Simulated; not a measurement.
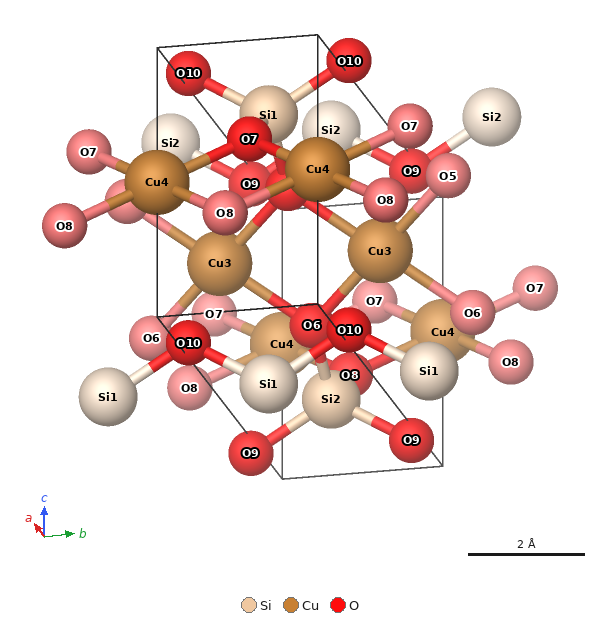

The input geometry of run A (ball-and-stick view of the cell of the calculation, seen at an oblique angle; neighbours outside the cell are drawn fainter; atoms are numbered from 1 in the order of the input). Near neighbours in the crystal (not all of them lie inside the picture): Si has 4 O at 1.64 to 1.67 Å; Cu has 4 O at 1.93 Å; O has 2 Cu at 1.93 Å and 1 Si at 1.64 Å; O has 2 Si at 1.67 Å.

## Two runs on CuSiO3

System: CuSiO3 (Pmma, 10 atoms in the cell).
Method of run A: DFT PBE+U+D3(BJ), scalar-relativistic, plane waves, PAW, Ueff = 4 eV on Cu d, spin-polarised.

The structure derives from a Materials Project entry. Text and figures count atoms from 1; the logs count them from 0 in places.

**The input, run A**
```yaml
crystal:
  lattice:
    - [8.958139, 0.0, 0.0]
    - [0.0, 2.860253, 0.0]
    - [0.0, 0.0, 4.918236]
  atoms:
    - { symbol: Si, position: [0.75, 0.5, 0.877859] }
    - { symbol: Si, position: [0.25, 0.5, 0.122141] }
    - { symbol: Cu, position: [0.5, 0.0, 0.5], spin: 1.0 }
    - { symbol: Cu, position: [0.0, 0.0, 0.5], spin: 1.0 }
    - { symbol: O, position: [0.597254, 0.5, 0.695657] }
    - { symbol: O, position: [0.402746, 0.5, 0.304343] }
    - { symbol: O, position: [0.902746, 0.5, 0.695657] }
    - { symbol: O, position: [0.097254, 0.5, 0.304343] }
    - { symbol: O, position: [0.25, 0.0, 0.945232] }
    - { symbol: O, position: [0.75, 0.0, 0.054768] }
basis:
  ecutwfc: 420
  ecutrho_ratio: 4
kpoints:
  mp_grid: { grid: [2, 6, 4] }
hamiltonian:
  xc: pbe
  hubbard: { sites: [{ species: Cu, l: d, u_eff: 4.0 }] }
  dispersion: d3bj
scf:
  occupations: { method: gaussian, width: 0.05 }
output:
  forces: true
  stress: true
  eigenvalues: true
  populations: true
  hubbard: { sites: [{ species: Cu, l: d }] }
magnetization:
  spin_polarized: true
```

Launched with:
```bash
dft run input.yaml --threads 8 --pin off --max-ram 22528MiB --backend cpu --events-out ev --progress --plain --runs-dir out
```

Hardware: 8 threads of Arm Neoverse V2, 24 GiB of memory available, shared host.

**Output, shortened to warnings, some set-up lines, iterations and results (run A)**
```
Basis set: ecut = 420 eV, 2493 PW (Γ), exchange–correlation on 120×40×72 points (8 copies of the dense FFT grid, shifted against one another)
Symmetry: 8 space group operations
k-points: 24 of 48
Initial density: superposition of atomic densities (chi_scale 0.1, normalization cell, long waves kept (reshape's long-wave potential 0.19 eV rms))
[...]
SCF iter   1: F=—  HF=-17932.953169 eV  |F-HF|=—  |Δ(HF+E_count)|=         —  Δρ=1.10e-1 (↑3.45e-2 ↓1.10e-1)  dr2=1.81e1  dr2_m=3.40e0  M=0.515 μB ∫|m|=0.559 μB  β_m=0.30  …
SCF iter   2: F=—  HF=-17930.188784 eV  |F-HF|=—  |Δ(HF+E_count)|=    2.76e0  Δρ=4.20e-2 (↑3.38e-2 ↓4.20e-2)  dr2=4.71e0  dr2_m=8.03e-1  M=1.035 μB ∫|m|=1.087 μB  β_m=0.30  …
SCF iter   3: F=—  HF=-17929.614141 eV  |F-HF|=—  |Δ(HF+E_count)|=   5.75e-1  Δρ=2.38e-2 (↑2.03e-2 ↓2.38e-2)  dr2=1.84e0  dr2_m=2.32e-1  M=1.328 μB ∫|m|=1.382 μB  β_m=0.30  …
SCF iter   4: F=—  HF=-17929.657244 eV  |F-HF|=—  |Δ(HF+E_count)|=   4.31e-2  Δρ=2.16e-2 (↑1.25e-2 ↓2.16e-2)  dr2=5.10e-1  dr2_m=1.75e-1  M=1.868 μB ∫|m|=1.935 μB  β_m=1.00  …
SCF iter   5: F=—  HF=-17929.971960 eV  |F-HF|=—  |Δ(HF+E_count)|=   3.15e-1  Δρ=1.03e-2 (↑5.07e-3 ↓1.03e-2)  dr2=1.39e-1  dr2_m=3.79e-2  M=2.000 μB ∫|m|=2.119 μB  β_m=1.00  …
[... 11 lines ...]
SCF iter  17: F=—  HF=-17930.417751 eV  |F-HF|=—  |Δ(HF+E_count)|=   7.34e-8  Δρ=3.85e-6 (↑3.76e-6 ↓3.85e-6)  dr2=1.26e-7  dr2_m=9.44e-11  M=2.000 μB ∫|m|=2.135 μB  β_m=0.93  …
SCF iter  18: F=-17930.417751 eV  HF=-17930.417751 eV  |F-HF|=1.53e-9  |Δ(HF+E_count)|=   9.40e-9  Δρ=2.34e-6 (↑8.29e-7 ↓2.34e-6)  dr2=1.03e-8  dr2_m=1.09e-9  M=2.000 μB …
SCF iter  19: F=-17930.417751 eV  HF=-17930.417751 eV  |F-HF|=7.28e-12  |Δ(HF+E_count)|=   2.86e-9  Δρ=3.64e-7 (↑3.44e-7 ↓3.64e-7)  dr2=8.95e-10  dr2_m=4.76e-12  M=2.000 μB …
SCF iter  20: F=-17930.417751 eV  HF=-17930.417751 eV  |F-HF|=5.77e-9  |Δ(HF+E_count)|=   1.96e-9  Δρ=1.44e-6 (↑8.36e-7 ↓1.44e-6)  dr2=4.59e-9  dr2_m=1.63e-10  M=2.000 μB …
SCF 1 converged in 20 iterations: F = -17930.417751 eV  dr2 = 4.59e-9
SCF converged after 20 iterations
an eigenvalue changed by more than its tolerance at an iteration that met the thresholds in force, so the SCF went on 2 times, its first undamped step at iteration 19: the last check found none over its tolerance
Magnetization: 2.0000 μB (42.0000 up, 40.0000 down)
Absolute magnetization: 2.1049 μB (∫|ρ↑−ρ↓|, with the PAW one-centre terms)
Spin contamination: 0.0018 ħ² per cell (⟨S²⟩ above its minimum at these occupations)
Per-site moments (μB) at R_I (Å): [(0.004772300486634802, 0.674701327960791), (0.004772300486634798, 0.6747013279607911), (0.6849155180830865, 0.7966990839743174), (0.6849155180830868, 0.7966990839743177), (0.11694758557815399, 0.6747013279607913), (0.11694758557815403, 0.6747013279607911), …
Free energy (F): -17930.417751 eV
Harris-Foulkes:  -17930.417751 eV  (|F-HF|=5.77e-9)
Internal energy: -17930.417751 eV  (E = F + TS)
E sigma→0 (E₀):  -17930.417751 eV
Fermi energy:    6.277882 eV
--- Per-component energies (eV) ---
  E_band       = -1258.455645
  E_kinetic    = 1741.211052
  E_local      = -14906.233705  (includes V_loc(G=0)·N_el)
  E_nonlocal   = 1112.988549
  E_hartree    = 6414.170495
  E_xc         = -730.973710
  E_vxc        = -887.929265  (∫ρ·V_xc dr)
  E_hubbard    = 1.145891  (on-site DFT+U / exact-exchange correction)
  E_vhub       = -34.890706  (the Hubbard potential's part of the band-sum identity)
  E_paw        = -5296.041822  (= ΣΔE_a)
  E_vpaw       = -1111.967885  (= ΣTr[D̂ρ^β])
  E_aug_tail   = 0.015831  (compensation charges beyond the density's cutoff)
  E_ewald      = -6264.976098
  E_disp       = -1.724234  (pairwise vdW)
  E_smearing   = -0.000000  (= −TS)
  E_closure    = 0.000000  (closes the sum)
  Σ components = -17930.417751   (vs F -17930.417751, Δ=0.00e0)
--- Forces (eV/Å), atoms counted from 1 ---
  atom   1  Si     0.00000000     0.00000000    -0.08168404
  atom   2  Si     0.00000000     0.00000000     0.08168404
  atom   3  Cu     0.00000000     0.00000000     0.00000000
  atom   4  Cu     0.00000000    -0.00000000     0.00000000
  atom   5  O      0.13667927     0.00000000     0.08484968
  atom   6  O     -0.13667927     0.00000000    -0.08484968
  atom   7  O     -0.13667927     0.00000000     0.08484968
  atom   8  O      0.13667927     0.00000000    -0.08484968
  atom   9  O      0.00000000     0.00000000    -0.02379652
  atom  10  O      0.00000000     0.00000000     0.02379652
  max |Σ_I F_I| component: 5.55e-17 eV/Å
--- Stress (GPa, compression-positive) ---
       -2.286063       0.000000       0.000000
[...]
```

The input of run B differs as follows (lines with − go, lines with + come):
```diff
-    - [8.958139, 0.0, 0.0]
-    - [0.0, 2.860253, 0.0]
-    - [0.0, 0.0, 4.918236]
+    - [8.6243518587, 0.0, 0.0]
+    - [0.0, 2.8515713079, 0.0]
+    - [0.0, 0.0, 4.705835173]
-    - { symbol: Si, position: [0.75, 0.5, 0.877859] }
-    - { symbol: Si, position: [0.25, 0.5, 0.122141] }
+    - { symbol: Si, position: [0.75, 0.5, 0.9091419691] }
+    - { symbol: Si, position: [0.25, 0.5, 0.0908580309] }
-    - { symbol: Cu, position: [0.0, 0.0, 0.5], spin: 1.0 }
-    - { symbol: O, position: [0.597254, 0.5, 0.695657] }
-    - { symbol: O, position: [0.402746, 0.5, 0.304343] }
-    - { symbol: O, position: [0.902746, 0.5, 0.695657] }
-    - { symbol: O, position: [0.097254, 0.5, 0.304343] }
-    - { symbol: O, position: [0.25, 0.0, 0.945232] }
-    - { symbol: O, position: [0.75, 0.0, 0.054768] }
+    - { symbol: Cu, position: [0.0, 0.0, 0.5], spin: -1.0 }
+    - { symbol: O, position: [0.5929663324, 0.5, 0.7177148652] }
+    - { symbol: O, position: [0.4070336676, 0.5, 0.2822851348] }
+    - { symbol: O, position: [0.9070336676, 0.5, 0.7177148652] }
+    - { symbol: O, position: [0.0929663324, 0.5, 0.2822851348] }
+    - { symbol: O, position: [0.25, 0.0, 0.9035360488] }
+    - { symbol: O, position: [0.75, 0.0, 0.0964639512] }
```

Predict how the results change.

With the same functional and potentials, run B lies 8.4 meV per atom lower. The gap on the mesh goes from 1.35 to 1.60 eV. The net moment of the cell goes from 2.00 to 0.00 μB. The pressure goes from −1.86 to −0.02 GPa. The largest force goes from 0.161 to 0.007 eV/Å. The volume per atom goes from 12.60 to 11.57 Å³. The SCF takes 17 iterations against 20. The plane waves at Γ go from 2493 to 2255. On the same kind of shared host run B took about 0.58 times as long.

**Output, shortened to warnings, some set-up lines, iterations and results (run B)**
```
Basis set: ecut = 420 eV, 2255 PW (Γ), exchange–correlation on 120×40×64 points (8 copies of the dense FFT grid, shifted against one another)
Symmetry: 4 space group operations
k-points: 24 of 48
Initial density: superposition of atomic densities (chi_scale 0.1, normalization cell, long waves kept (reshape's long-wave potential 0.16 eV rms))
[...]
SCF iter   1: F=—  HF=-17932.817306 eV  |F-HF|=—  |Δ(HF+E_count)|=         —  Δρ=8.43e-2 (↑8.43e-2 ↓8.43e-2)  dr2=1.72e1  dr2_m=3.32e0  M=0.000 μB ∫|m|=0.558 μB  β_m=0.30  …
SCF iter   2: F=—  HF=-17930.197415 eV  |F-HF|=—  |Δ(HF+E_count)|=    2.62e0  Δρ=3.79e-2 (↑3.79e-2 ↓3.79e-2)  dr2=4.46e0  dr2_m=6.42e-1  M=-0.000 μB ∫|m|=1.257 μB  β_m=0.30  …
SCF iter   3: F=—  HF=-17929.619276 eV  |F-HF|=—  |Δ(HF+E_count)|=   5.78e-1  Δρ=2.29e-2 (↑2.29e-2 ↓2.28e-2)  dr2=1.54e0  dr2_m=2.39e-1  M=0.001 μB ∫|m|=1.368 μB  β_m=0.30  …
SCF iter   4: F=—  HF=-17929.719626 eV  |F-HF|=—  |Δ(HF+E_count)|=   1.00e-1  Δρ=1.93e-2 (↑1.93e-2 ↓1.91e-2)  dr2=4.05e-1  dr2_m=1.99e-1  M=-0.000 μB ∫|m|=1.983 μB  β_m=1.00  …
SCF iter   5: F=—  HF=-17930.086072 eV  |F-HF|=—  |Δ(HF+E_count)|=   3.66e-1  Δρ=6.61e-3 (↑6.39e-3 ↓6.61e-3)  dr2=1.07e-1  dr2_m=1.20e-2  M=0.000 μB ∫|m|=2.069 μB  β_m=1.00  …
[... 8 lines ...]
SCF iter  14: F=—  HF=-17930.502121 eV  |F-HF|=—  |Δ(HF+E_count)|=   1.03e-6  Δρ=2.35e-5 (↑2.35e-5 ↓1.98e-5)  dr2=1.24e-6  dr2_m=5.12e-8  M=0.000 μB ∫|m|=2.101 μB  β_m=0.75  …
SCF iter  15: F=—  HF=-17930.502121 eV  |F-HF|=—  |Δ(HF+E_count)|=   2.19e-7  Δρ=1.09e-5 (↑1.09e-5 ↓7.58e-6)  dr2=2.07e-7  dr2_m=1.31e-8  M=0.000 μB ∫|m|=2.101 μB  β_m=0.64  …
SCF iter  16: F=-17930.502121 eV  HF=-17930.502121 eV  |F-HF|=1.35e-8  |Δ(HF+E_count)|=   2.76e-8  Δρ=4.59e-6 (↑4.46e-6 ↓4.59e-6)  dr2=3.94e-8  dr2_m=8.85e-9  M=0.000 μB …
SCF iter  17: F=-17930.502121 eV  HF=-17930.502121 eV  |F-HF|=5.03e-8  |Δ(HF+E_count)|=   2.16e-8  Δρ=4.31e-6 (↑4.31e-6 ↓4.09e-6)  dr2=3.94e-8  dr2_m=9.94e-10  M=0.000 μB …
SCF 1 converged in 17 iterations: F = -17930.502121 eV  dr2 = 3.94e-8
SCF converged after 17 iterations
Magnetization: 0.0000 μB (41.0000 up, 41.0000 down)
Absolute magnetization: 2.0725 μB (∫|ρ↑−ρ↓|, with the PAW one-centre terms)
Spin contamination: 0.9971 ħ² per cell (⟨S²⟩ above its minimum at these occupations)
Per-site moments (μB) at R_I (Å): [(8.678036528579128e-9, 0.6709499767696212), (8.67803653636305e-9, 0.6709499767696212), (0.6848125128823724, 0.7961751324348034), (-0.6848138594801626, 0.7961751324348034), (0.11365839462073557, 0.6709499767696212), (0.11365839462073554, 0.6709499767696212), …
Free energy (F): -17930.502121 eV
Harris-Foulkes:  -17930.502121 eV  (|F-HF|=5.03e-8)
Internal energy: -17930.502121 eV  (E = F + TS)
E sigma→0 (E₀):  -17930.502121 eV
Fermi energy:    7.361297 eV
--- Per-component energies (eV) ---
  E_band       = -1173.333872
  E_kinetic    = 1743.618077
  E_local      = -14171.675792  (includes V_loc(G=0)·N_el)
  E_nonlocal   = 1113.984619
  E_hartree    = 6088.826141
  E_xc         = -731.857697
  E_vxc        = -889.175939  (∫ρ·V_xc dr)
  E_hubbard    = 1.132674  (on-site DFT+U / exact-exchange correction)
  E_vhub       = -34.922334  (the Hubbard potential's part of the band-sum identity)
  E_paw        = -5296.637991  (= ΣΔE_a)
  E_vpaw       = -1112.853949  (= ΣTr[D̂ρ^β])
  E_aug_tail   = 0.015874  (compensation charges beyond the density's cutoff)
  E_ewald      = -6676.005310
  E_disp       = -1.902714  (pairwise vdW)
  E_smearing   = -0.000000  (= −TS)
  E_closure    = 0.000000  (closes the sum)
  Σ components = -17930.502121   (vs F -17930.502121, Δ=0.00e0)
--- Forces (eV/Å), atoms counted from 1 ---
  atom   1  Si     0.00000626     0.00000000     0.00512485
  atom   2  Si    -0.00000626     0.00000000    -0.00512485
  atom   3  Cu     0.00000000     0.00000000     0.00000000
  atom   4  Cu     0.00000000     0.00000000     0.00000000
  atom   5  O      0.00420973     0.00000000    -0.00554355
  atom   6  O     -0.00420973     0.00000000     0.00554355
  atom   7  O     -0.00421498     0.00000000    -0.00554202
  atom   8  O      0.00421498     0.00000000     0.00554202
  atom   9  O      0.00000017     0.00000000    -0.00088326
  atom  10  O     -0.00000017     0.00000000     0.00088326
  max |Σ_I F_I| component: 1.73e-18 eV/Å
--- Stress (GPa, compression-positive) ---
       -0.018663       0.000000       0.000011
        0.000000      -0.020230       0.000000
        0.000012       0.000000      -0.023583
  P = ⅓ Tr σ = -0.0208 GPa (-0.208 kbar)
Occupation matrices written to [file]
--- Löwdin populations: 10 sites ---
[...]
```

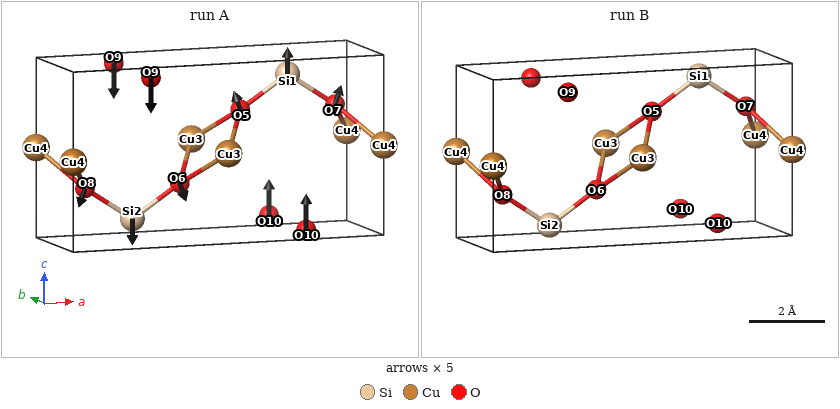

The two input geometries at one scale (ball-and-stick view of the cell of the calculation, seen slightly off an axis). The black arrows on the first give the shifts of the atoms relative to the cell, with their mean removed, magnified 5 times. The largest moves relative to the cell, 0.20 Å, are those of O9 and O10. Largest moves by element: O 0.20 Å, Si 0.15 Å. Cu stays in place. (The mean shift of all atoms is removed.) The volume changes by −8.2 %, with a 8.958 → 8.624 Å (−3.7 %), b 2.860 → 2.852 Å (−0.3 %), c 4.918 → 4.706 Å (−4.3 %). Among the contacts that change: Si1–O5 1.636 → 1.627 Å.

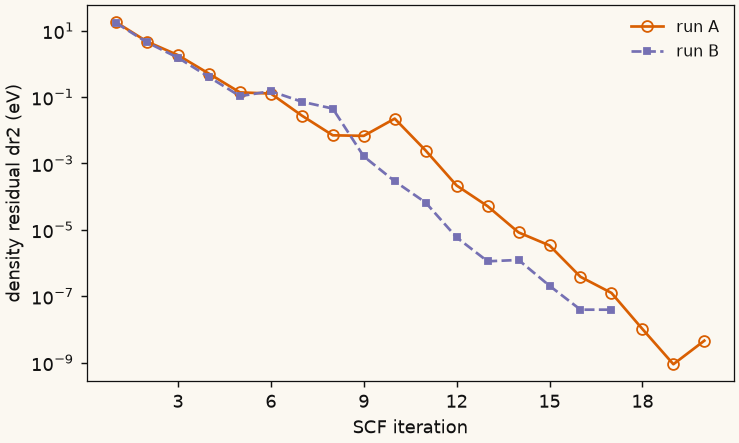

Convergence of the two runs: density residual dr2 against the SCF iteration. Run A takes 20 iterations in all, and run B takes 17.

**The two runs side by side**

| quantity | run A | run B |
| --- | --- | --- |
| outcome | converged | converged |
| free energy per atom (eV) | −1793.0418 | −1793.0502 |
| gap on the mesh (eV) | 1.35 | 1.60 |
| net moment of the cell (μB) | 2.00 | 0.00 |
| absolute moment of the cell (μB) | 2.10 | 2.07 |
| pressure (GPa) | −1.86 | −0.02 |
| volume per atom (Å³) | 12.60 | 11.57 |
| largest force (eV/Å) | 0.161 | 0.007 |
| SCF iterations | 20 | 17 |
| irreducible k-points | 24 | 24 |
| plane waves at Γ | 2493 | 2255 |
| wall time (shared host) | 7.9 s | 4.5 s |
